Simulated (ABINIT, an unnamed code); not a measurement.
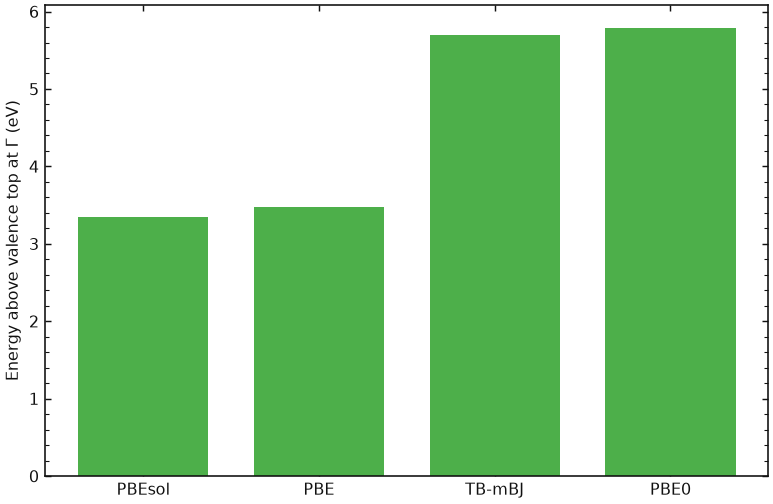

Lowest conduction level at Γ, counted from the valence-band top at Γ, by several methods on one cell of wurtzite MgO, space group P6_3mc (No. 186), 4 atoms in the cell; a = 3.308 Å, c = 4.983 Å (hexagonal axes). All runs are without spin-orbit coupling and carry no moments.

```
method  program  Γ (eV)
PBEsol  unnamed    3.34
   PBE  unnamed    3.48
TB-mBJ   ABINIT    5.70
  PBE0  unnamed    5.79
```

One method is left out: HSE06. Predict its row. It was run as: HSE06, unnamed-code PAW, 6×6×4 k mesh, 420 eV cutoff, Fermi-Dirac smearing of 0.05 eV (unnamed code).

Answer. HSE06 screens off the long-range part of PBE0's exact exchange, so it lies between PBE and PBE0, here 0.71 eV under PBE0 at Γ. HSE06 gives 5.08 eV at Γ, which is +1.60 eV from PBE at Γ.

How do the methods rank at Γ?

Answer. From low to high: PBEsol 3.34, PBE 3.48, HSE06 5.08, TB-mBJ 5.70, PBE0 5.79 eV. Too close to rank are TB-mBJ against PBE0 (different programs, potentials, meshes and cutoffs).

Settings. PBEsol: unnamed-code PAW, 9×9×6 k mesh, 420 eV cutoff, Fermi-Dirac smearing of 0.05 eV (unnamed code). PBE: unnamed-code PAW, 9×9×6 k mesh, 420 eV cutoff, Fermi-Dirac smearing of 0.05 eV (unnamed code). TB-mBJ: JTH PAW LDA v2.0, 8×8×5 k mesh, 762 eV cutoff, Fermi-Dirac smearing of 0.05 eV (ABINIT 10.8.3 (patched build)). PBE0: unnamed-code PAW, 6×6×4 k mesh, 420 eV cutoff, Fermi-Dirac smearing of 0.05 eV (unnamed code).

These are five of the 10 methods that were run on this cell. The runs come from different programs and meshes, which adds differences of its own. The usual form of MgO is rocksalt. PBEsol, HSE06, TB-mBJ and PBE0: the PAW data sets were made with another functional. LDA, GGA and most meta-GGA functionals understate gaps. TB-mBJ: the constant c of TB-mBJ comes from the pseudo density here, which moves gaps by up to 0.3 eV between sets of potentials. PBE0: the k mesh is thin for exact exchange.

Wall-clock times with 4 atoms in the input: PBEsol single point in the unnamed code, 2.9 s on one thread; PBE band structure in the unnamed code, 9.9 s on one thread; PBE0 band structure in the unnamed code, 24 s on one NVIDIA H100 GPU, with 2 threads; HSE06 band structure in the unnamed code, 27 s on one NVIDIA H100 GPU, with 2 threads. They ran on 1 to 2 threads of various AMD EPYC, Arm Neoverse and Intel Xeon processors, plus one NVIDIA H100 GPU for 2 of the runs. Each time covers all that its run computed. The hosts were shared, so the times are rough. The unnamed code was a development build.
